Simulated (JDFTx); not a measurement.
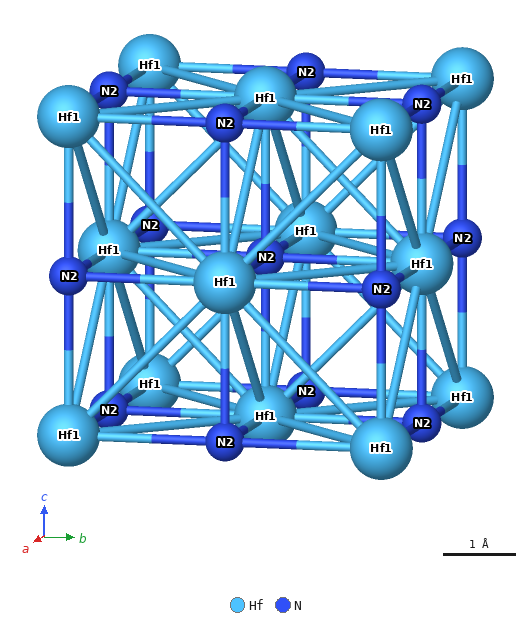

Figure 1. The starting structure (ball-and-stick view of the cell 4 times as large as that of the calculation, set on its symmetry axes, seen slightly off an axis; atoms are numbered from 1 in the order of the input). An atom can appear more than once, as a periodic image. Near neighbours in the periodic cell (some may lie outside the picture): Hf has 12 Hf at 3.19 Å and 6 N at 2.26 Å; N has 6 Hf at 2.26 Å.

**Geometry relaxation of HfN**

System: HfN (Fm-3m, 2 atoms in the cell).
Method: Kohn-Sham DFT of a periodic cell, PBE with D3, PseudoDojo-SR-PBE-0.5-standard, no spin polarisation (JDFTx 1.7.0 (patched build)).

The structure derives from an entry of the Crystallography Open Database.

### What the program printed
```
*************** JDFTx 1.7.0 (patched build) ***************

Input parsed successfully to the following command list (including defaults):
[... the input with its defaults ...]

---------- Setting up symmetries ----------

Found 48 point-group symmetries of the bravais lattice
Found 48 space-group symmetries with basis
Applied RMS atom displacement 0 bohrs to make symmetries exact.

---------- Initializing the Grid ----------
R =
[            0      4.26322      4.26322  ]
[      4.26322            0      4.26322  ]
[      4.26322      4.26322            0  ]
unit cell volume = 154.969
G =
[  -0.736906   0.736906   0.736906  ]
[   0.736906  -0.736906   0.736906  ]
[   0.736906   0.736906  -0.736906  ]
Minimum fftbox size, Smin = [  52  52  52  ]
Chosen fftbox size, S = [  54  54  54  ]

---------- Initializing tighter grid for wavefunction operations ----------
R =
[            0      4.26322      4.26322  ]
[      4.26322            0      4.26322  ]
[      4.26322      4.26322            0  ]
unit cell volume = 154.969
G =
[  -0.736906   0.736906   0.736906  ]
[   0.736906  -0.736906   0.736906  ]
[   0.736906   0.736906  -0.736906  ]
Minimum fftbox size, Smin = [  36  36  36  ]
Chosen fftbox size, S = [  36  36  36  ]

---------- Exchange Correlation functional ----------
Initalized PBE GGA exchange.
Initalized PBE GGA correlation.

---------- Setting up pseudopotentials ----------
Width of ionic core gaussian charges (only for fluid interactions / plotting) set to 0

Reading pseudopotential file 'pseudo/Hf.upf':
  'Hf' pseudopotential, 'PBE' functional
  Generated using ONCVPSP code by D. R. Hamann
  12 valence electrons, 4 orbitals, 8 projectors, 1001 radial grid points, with lMax = 3
    5S    l: 0   occupation:  2.0   eigenvalue: -2.462799
    5P    l: 1   occupation:  6.0   eigenvalue: -1.307320
    5D    l: 2   occupation:  2.0   eigenvalue: -0.098817
    6S    l: 0   occupation:  2.0   eigenvalue: -0.187732
  Core radius for overlap checks: 2.38 bohrs.

Reading pseudopotential file 'pseudo/N.upf':
  'N' pseudopotential, 'PBE' functional
  Generated using ONCVPSP code by D. R. Hamann
  5 valence electrons, 2 orbitals, 4 projectors, 1001 radial grid points, with lMax = 1
    2S    l: 0   occupation:  2.0   eigenvalue: -0.682907
    2P    l: 1   occupation:  3.0   eigenvalue: -0.260548
  Core radius for overlap checks: 1.31 bohrs.

Initialized 2 species with 2 total atoms.

Folded 1 k-points by 10x10x10 to 1000 k-points.

---------- Setting up k-points, bands, fillings ----------
Reduced to 47 k-points under symmetry.
Computing the number of bands and number of electrons
Calculating initial fillings.
nElectrons:  17.000000   nBands: 14   nStates: 47

----- Setting up reduced wavefunction bases (one per k-point) -----
average nbasis = 2014.841 , ideal nbasis = 2014.707

Initializing DFT-D3 calculator:
	Parameters set for gga-PBE functional
	s6:  1.000  s_r6:  1.217
	s8:  0.722  s_r8:  1.000
	Per-atom parameters loaded for:
	Hf:  sqrtQ[a0]:  8.207  Rcov[a0]:  2.589  CN: [ 0.00 1.93 3.88 ]
	 N:  sqrtQ[a0]:  2.712  Rcov[a0]:  1.342  CN: [ 0.00 0.99 2.01 2.99 ]

---------- Setting up ewald sum ----------
Optimum gaussian width for ewald sums = 1.936282 bohr.
Real space sum over 1331 unit cells with max indices [  5  5  5  ]
Reciprocal space sum over 2197 terms with max indices [  6  6  6  ]

Computing DFT-D3 correction:
# coordination-number Hf 17.303
# coordination-number N 5.976
# diagonal-C6 Hf 420.98
# diagonal-C6 N 15.58
EvdW_6 =   -0.009069
EvdW_8 =   -0.014362

---------- Allocating electronic variables ----------
Initializing wave functions:  linear combination of atomic orbitals
Hf pseudo-atom occupations:   s ( 2 2 )  p ( 6 )  d ( 2 )
N pseudo-atom occupations:   s ( 2 )  p ( 3 )
	FillingsUpdate:  mu: +0.742352935  nElectrons: 17.000000
LCAOMinimize: Iter:   0  F: -59.9912014219420158  |grad|_K:  9.118e-03  alpha:  1.000e+00
	FillingsUpdate:  mu: +0.721659786  nElectrons: 17.000000
LCAOMinimize: Iter:   1  F: -60.1404689369641758  |grad|_K:  3.442e-03  alpha:  2.260e-01  linmin: -3.669e-01  cgtest:  8.785e-01
LCAOMinimize: Encountered beta<0, resetting CG.
[... 9 lines of inner loops ...]
LCAOMinimize: Encountered beta<0, resetting CG.
	FillingsUpdate:  mu: +0.717447167  nElectrons: 17.000000
LCAOMinimize: Iter:   6  F: -60.1600191800162492  |grad|_K:  1.578e-07  alpha:  3.791e-01  linmin:  4.165e-04  cgtest: -1.301e-03
LCAOMinimize: Converged (|Delta F|<1.000000e-06 for 2 iters).

--------- Lattice Minimization ---------

Computing DFT-D3 correction:
# coordination-number Hf 17.303
# coordination-number N 5.976
# diagonal-C6 Hf 420.98
# diagonal-C6 N 15.58
EvdW_6 =   -0.009069
EvdW_8 =   -0.014362

-------- Electronic minimization -----------
Will mix electronic density at each iteration.
	FillingsUpdate:  mu: +0.717447167  nElectrons: 17.000000
	FillingsUpdate:  mu: +0.700295541  nElectrons: 17.000000
SCF: Cycle:  0   F: -60.204979304428704   dF: -4.496e-02   |Residual|: 8.029e-02   |deigs|: 1.741e-02
	FillingsUpdate:  mu: +0.696426348  nElectrons: 17.000000
SCF: Cycle:  1   F: -60.208771668588298   dF: -3.792e-03   |Residual|: 2.349e-02   |deigs|: 8.460e-03
	FillingsUpdate:  mu: +0.695309914  nElectrons: 17.000000
SCF: Cycle:  2   F: -60.209157877841434   dF: -3.862e-04   |Residual|: 1.348e-02   |deigs|: 4.150e-03
	FillingsUpdate:  mu: +0.694157796  nElectrons: 17.000000
SCF: Cycle:  3   F: -60.209196851276040   dF: -3.897e-05   |Residual|: 2.167e-03   |deigs|: 2.557e-03
	FillingsUpdate:  mu: +0.694386435  nElectrons: 17.000000
SCF: Cycle:  4   F: -60.209197863884725   dF: -1.013e-06   |Residual|: 1.015e-03   |deigs|: 5.768e-04
	FillingsUpdate:  mu: +0.694293266  nElectrons: 17.000000
SCF: Cycle:  5   F: -60.209198306866924   dF: -4.430e-07   |Residual|: 2.004e-04   |deigs|: 2.185e-04
	FillingsUpdate:  mu: +0.694299228  nElectrons: 17.000000
SCF: Cycle:  6   F: -60.209198329448093   dF: -2.258e-08   |Residual|: 1.045e-04   |deigs|: 4.589e-05
	FillingsUpdate:  mu: +0.694309877  nElectrons: 17.000000
SCF: Cycle:  7   F: -60.209198335048825   dF: -5.601e-09   |Residual|: 2.363e-05   |deigs|: 3.741e-05
	FillingsUpdate:  mu: +0.694309527  nElectrons: 17.000000
SCF: Cycle:  8   F: -60.209198335729361   dF: -6.805e-10   |Residual|: 1.287e-05   |deigs|: 2.947e-05
	FillingsUpdate:  mu: +0.694308353  nElectrons: 17.000000
SCF: Cycle:  9   F: -60.209198335954149   dF: -2.248e-10   |Residual|: 4.563e-06   |deigs|: 3.448e-05
SCF: Converged (|Delta E|<1.000000e-09 for 2 iters).

Setting wave functions to eigenvectors of Hamiltonian

Computing DFT-D3 correction:
# coordination-number Hf 17.303
# coordination-number N 5.976
# diagonal-C6 Hf 420.98
# diagonal-C6 N 15.58
EvdW_6 =   -0.009069
EvdW_8 =   -0.014362
# Lattice vectors:
R =
[            0      4.26322      4.26322  ]
[      4.26322            0      4.26322  ]
[      4.26322      4.26322            0  ]
unit cell volume = 154.969

# Strain tensor in Cartesian coordinates:
[            0            0            0  ]
[            0            0            0  ]
[            0            0            0  ]

# Stress tensor in Cartesian coordinates [Eh/a0^3]:
[ -7.54156e-06            0            0  ]
[            0 -7.54156e-06            0  ]
[            0            0 -7.54156e-06  ]

# Ionic positions in lattice coordinates:
ion Hf   0.000000000000000   0.000000000000000   0.000000000000000 1
ion N   0.500000000000000   0.500000000000000   0.500000000000000 1

# Forces in Cartesian coordinates:
force Hf  -0.000000000000000  -0.000000000000000   0.000000000000000 1
force N   0.000000000000000   0.000000000000000  -0.000000000000000 1

# Energy components:
   Eewald =      -53.1059376905354696
       EH =        6.7840481115235258
     Eloc =      -26.6332736503637904
      Enl =        1.7565132057479449
     EvdW =       -0.0234305513682470
      Exc =      -17.4268602055838855
 Exc_core =        6.7259390614945938
       KE =       21.7140417097194778
-------------------------------------
     Etot =      -60.2089600093658390
       TS =        0.0002383265883074
-------------------------------------
        F =      -60.2091983359541487

LatticeMinimize: Iter:   0  F: -60.209198335954149  |grad|_K:  3.769e-04

#--- Lowdin population analysis ---
# oxidation-state Hf +0.722
# oxidation-state N -0.671

Computing DFT-D3 correction:
# coordination-number Hf 17.302
# coordination-number N 5.976
# diagonal-C6 Hf 420.98
# diagonal-C6 N 15.58
EvdW_6 =   -0.009068
EvdW_8 =   -0.014359

-------- Electronic minimization -----------
Will mix electronic density at each iteration.
	FillingsUpdate:  mu: +0.694308353  nElectrons: 17.000000
	FillingsUpdate:  mu: +0.694222741  nElectrons: 17.000000
SCF: Cycle:  0   F: -60.209198461130214   dF: -1.270e-09   |Residual|: 1.019e-05   |deigs|: 2.800e-05
	FillingsUpdate:  mu: +0.694222514  nElectrons: 17.000000
SCF: Cycle:  1   F: -60.209198467785839   dF: -6.656e-09   |Residual|: 2.082e-05   |deigs|: 5.703e-05
	FillingsUpdate:  mu: +0.694222730  nElectrons: 17.000000
SCF: Cycle:  2   F: -60.209198466807337   dF: +9.785e-10   |Residual|: 3.508e-05   |deigs|: 4.838e-05
	FillingsUpdate:  mu: +0.694222427  nElectrons: 17.000000
SCF: Cycle:  3   F: -60.209198467967333   dF: -1.160e-09   |Residual|: 1.764e-05   |deigs|: 7.821e-05
	FillingsUpdate:  mu: +0.694222277  nElectrons: 17.000000
SCF: Cycle:  4   F: -60.209198468153176   dF: -1.858e-10   |Residual|: 1.164e-05   |deigs|: 5.977e-05
	FillingsUpdate:  mu: +0.694221960  nElectrons: 17.000000
SCF: Cycle:  5   F: -60.209198468303896   dF: -1.507e-10   |Residual|: 2.105e-06   |deigs|: 5.522e-05
SCF: Converged (|Delta E|<1.000000e-09 for 2 iters).

Setting wave functions to eigenvectors of Hamiltonian

Computing DFT-D3 correction:
# coordination-number Hf 17.302
# coordination-number N 5.976
# diagonal-C6 Hf 420.98
# diagonal-C6 N 15.58
EvdW_6 =   -0.009068
EvdW_8 =   -0.014359
# Lattice vectors:
R =
[            0      4.26339      4.26339  ]
[      4.26339            0      4.26339  ]
[      4.26339      4.26339            0  ]
unit cell volume = 154.987

# Strain tensor in Cartesian coordinates:
[  4.05082e-05            0            0  ]
[            0  4.05082e-05            0  ]
[            0            0  4.05082e-05  ]

# Stress tensor in Cartesian coordinates [Eh/a0^3]:
[ -6.43274e-06            0            0  ]
[            0 -6.43274e-06            0  ]
[            0            0 -6.43274e-06  ]

# Ionic positions in lattice coordinates:
ion Hf   0.000000000000000  -0.000000000000000  -0.000000000000000 1
ion N   0.500000000000000   0.500000000000000   0.500000000000000 1

# Forces in Cartesian coordinates:
force Hf  -0.000000000000000  -0.000000000000000   0.000000000000000 1
force N  -0.000000000000000  -0.000000000000000   0.000000000000000 1

# Energy components:
   Eewald =      -53.1037865527616191
       EH =        6.7847127350302880
     Eloc =      -26.6358349134255832
      Enl =        1.7565311163567507
     EvdW =       -0.0234268754368027
      Exc =      -17.4267372517085271
 Exc_core =        6.7259390611090319
       KE =       21.7136425610079442
-------------------------------------
     Etot =      -60.2089601198285038
       TS =        0.0002383484753952
-------------------------------------
        F =      -60.2091984683038959

LatticeMinimize: Iter:   1  F: -60.209198468303896  |grad|_K:  3.215e-04  alpha:  1.000e+00  linmin: -1.000e+00

#--- Lowdin population analysis ---
# oxidation-state Hf +0.722
# oxidation-state N -0.671

Computing DFT-D3 correction:
# coordination-number Hf 17.296
# coordination-number N 5.975
# diagonal-C6 Hf 420.98
# diagonal-C6 N 15.58
EvdW_6 =   -0.009062
EvdW_8 =   -0.014344

-------- Electronic minimization -----------
Will mix electronic density at each iteration.
	FillingsUpdate:  mu: +0.694221960  nElectrons: 17.000000
	FillingsUpdate:  mu: +0.693740074  nElectrons: 17.000000
SCF: Cycle:  0   F: -60.209198760134868   dF: -2.195e-07   |Residual|: 1.593e-04   |deigs|: 5.096e-05
	FillingsUpdate:  mu: +0.693737322  nElectrons: 17.000000
SCF: Cycle:  1   F: -60.209198805261920   dF: -4.513e-08   |Residual|: 3.592e-05   |deigs|: 3.461e-05
	FillingsUpdate:  mu: +0.693737430  nElectrons: 17.000000
SCF: Cycle:  2   F: -60.209198806664801   dF: -1.403e-09   |Residual|: 2.016e-05   |deigs|: 1.702e-05
	FillingsUpdate:  mu: +0.693736690  nElectrons: 17.000000
SCF: Cycle:  3   F: -60.209198806883663   dF: -2.189e-10   |Residual|: 3.635e-06   |deigs|: 1.274e-05
	FillingsUpdate:  mu: +0.693736654  nElectrons: 17.000000
SCF: Cycle:  4   F: -60.209198806934161   dF: -5.050e-11   |Residual|: 3.096e-06   |deigs|: 1.480e-05
SCF: Converged (|Delta E|<1.000000e-09 for 2 iters).

Setting wave functions to eigenvectors of Hamiltonian

Computing DFT-D3 correction:
# coordination-number Hf 17.296
# coordination-number N 5.975
# diagonal-C6 Hf 420.98
# diagonal-C6 N 15.58
EvdW_6 =   -0.009062
EvdW_8 =   -0.014344
# Lattice vectors:
R =
[            0      4.26436      4.26436  ]
[      4.26436            0      4.26436  ]
[      4.26436      4.26436            0  ]
unit cell volume = 155.093

# Strain tensor in Cartesian coordinates:
[  0.000267847            0            0  ]
[            0  0.000267847            0  ]
[            0            0  0.000267847  ]

# Stress tensor in Cartesian coordinates [Eh/a0^3]:
[  -1.9306e-08            0            0  ]
[            0  -1.9306e-08            0  ]
[            0            0  -1.9306e-08  ]

# Ionic positions in lattice coordinates:
ion Hf   0.000000000000000  -0.000000000000000   0.000000000000000 1
ion N   0.500000000000000   0.500000000000000   0.500000000000000 1

# Forces in Cartesian coordinates:
force Hf  -0.000000000000000   0.000000000000000   0.000000000000000 1
force N  -0.000000000000000   0.000000000000000  -0.000000000000000 1

# Energy components:
   Eewald =      -53.0917172202149317
       EH =        6.7884591910038976
     Eloc =      -26.6502567175521001
      Enl =        1.7566779630956435
     EvdW =       -0.0234062559355594
      Exc =      -17.4260521107847168
 Exc_core =        6.7259390587133030
       KE =       21.7113957549668264
-------------------------------------
     Etot =      -60.2089603367076336
       TS =        0.0002384702265276
-------------------------------------
        F =      -60.2091988069341610

LatticeMinimize: Iter:   2  F: -60.209198806934161  |grad|_K:  9.655e-07  alpha:  1.000e+00  linmin: -1.000e+00
LatticeMinimize: Converged (|Delta F|<1.000000e-06 for 2 iters).

#--- Lowdin population analysis ---
# oxidation-state Hf +0.723
# oxidation-state N -0.672

Dumping 'run.eigStats' ...
	eMin: -1.613314 at state 0 ( [ +0.000000 +0.000000 +0.000000 ] spin 0 )
	HOMO: +0.692081 at state 25 ( [ +0.000000 +0.300000 -0.400000 ] spin 0 )
	mu  : +0.693737
	LUMO: +0.694223 at state 14 ( [ +0.000000 +0.100000 -0.100000 ] spin 0 )
	eMax: +1.077485 at state 45 ( [ +0.200000 +0.400000 -0.300000 ] spin 0 )
	HOMO-LUMO gap: +0.002141
	Optical gap  : +0.050219 at state 6 ( [ +0.000000 +0.100000 +0.100000 ] spin 0 )
Done!
```

### Trajectory as extended XYZ (Å, eV, eV/Å), 3 frames, from step=0 to step=2
```
2
Lattice="0.0000 2.2560 2.2560 2.2560 0.0000 2.2560 2.2560 2.2560 0.0000" Properties=species:S:1:pos:R:3:forces:R:3 step=0 energy=-1638.37575
Hf    0.0000    0.0000    0.0000    0.0000   0.0000   0.0000
N     2.2560    2.2560    2.2560    0.0000   0.0000   0.0000
2
Lattice="0.0000 2.2561 2.2561 2.2561 0.0000 2.2561 2.2561 2.2561 0.0000" Properties=species:S:1:pos:R:3:forces:R:3 step=1 energy=-1638.37576
Hf    0.0000    0.0000    0.0000    0.0000   0.0000   0.0000
N     2.2561    2.2561    2.2561    0.0000   0.0000   0.0000
2
Lattice="0.0000 2.2566 2.2566 2.2566 0.0000 2.2566 2.2566 2.2566 0.0000" Properties=species:S:1:pos:R:3:forces:R:3 step=2 energy=-1638.37576
Hf    0.0000    0.0000    0.0000    0.0000   0.0000   0.0000
N     2.2566    2.2566    2.2566    0.0000   0.0000   0.0000
```

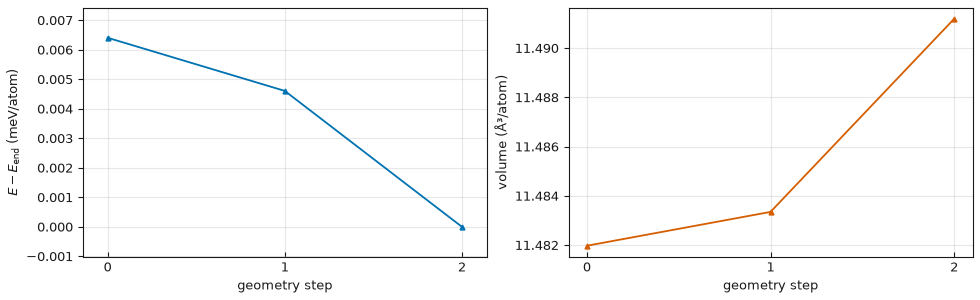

Figure 2. Progress of the relaxation, step by step (steps are counted from 0). The atoms keep their places relative to the cell (all moves are under 0.005 Å). Cell: a = b = c 4.512 → 4.513 Å (0.0 %). Volume +0.1 %. The space group stays Fm-3m (No. 225). After 2 geometry steps the energy has fallen by next to nothing (0.0 meV per atom). All forces vanish by symmetry, so only the cell relaxes.

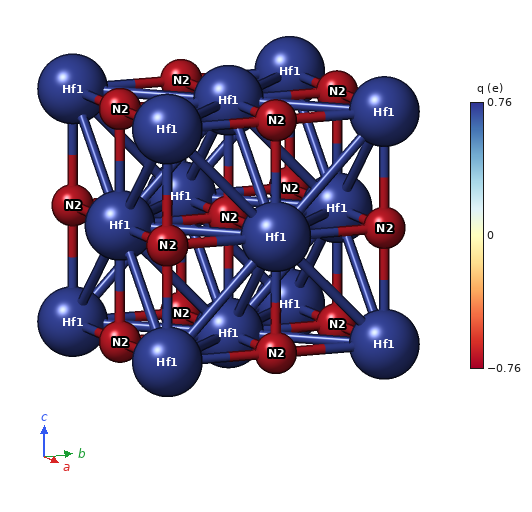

Figure 3. Löwdin charges, as the colour of each atom (ball-and-stick view of the cell 4 times as large as that of the calculation, set on its symmetry axes, seen slightly off an axis; atoms are numbered from 1 in the order of the input). By element: Hf +0.72 and N −0.67 e.

The run was set up as follows.

### Input
```
lattice \
    0.0000000000     2.2560000000     2.2560000000 \
    2.2560000000     0.0000000000     2.2560000000 \
    2.2560000000     2.2560000000     0.0000000000
latt-scale 1.889726124626 1.889726124626 1.889726124626
coords-type Lattice
ion Hf     0.0000000000     0.0000000000     0.0000000000 1
ion N      0.5000000000     0.5000000000     0.5000000000 1

ion-species pseudo/Hf.upf
ion-species pseudo/N.upf
elec-cutoff 42 336
elec-ex-corr gga-PBE
van-der-waals D3
kpoint-folding 10 10 10
elec-smearing Fermi 0.0018374661
elec-n-bands 14
electronic-SCF nIterations 100 energyDiffThreshold 1e-09
electronic-minimize nIterations 30 energyDiffThreshold 1e-7
forces-output-coords Cartesian
lattice-minimize nIterations 40 energyDiffThreshold 1e-6

dump-name run.$VAR
dump End Ecomponents EigStats BandEigs Kpoints Forces Stress
```

Run as:
```bash
jdftx -c 1 -i HfN.in -o HfN.out
```

### Results in brief

| quantity | value |
| --- | --- |
| outcome | converged |
| space group (tolerance 0.01 Å) | Fm-3m (225) |
| electrons treated | 17 |
| free energy | −1638.3758 eV |
| Fermi energy | 18.878 eV |
| gap on the k-point mesh | none (metallic) |
| pressure | 0.00 GPa |
| final volume | 22.98 Å³ |
| largest force (length of the vector) at the end | under 0.001 eV/Å |
| final cell | a = 3.191 Å, b = 3.191 Å, c = 3.191 Å, α = 60.00°, β = 60.00°, γ = 60.00° |
| hardware | 1 thread of Intel Xeon (Granite Rapids), 32 GiB of memory available, shared host |
| wall time | 53 s |
| peak memory | 0.13 GiB |

Spin–orbit coupling is left out, which matters for Hf. The cell holds an odd number of electrons but the run has no spin polarisation, so a band is left half filled.
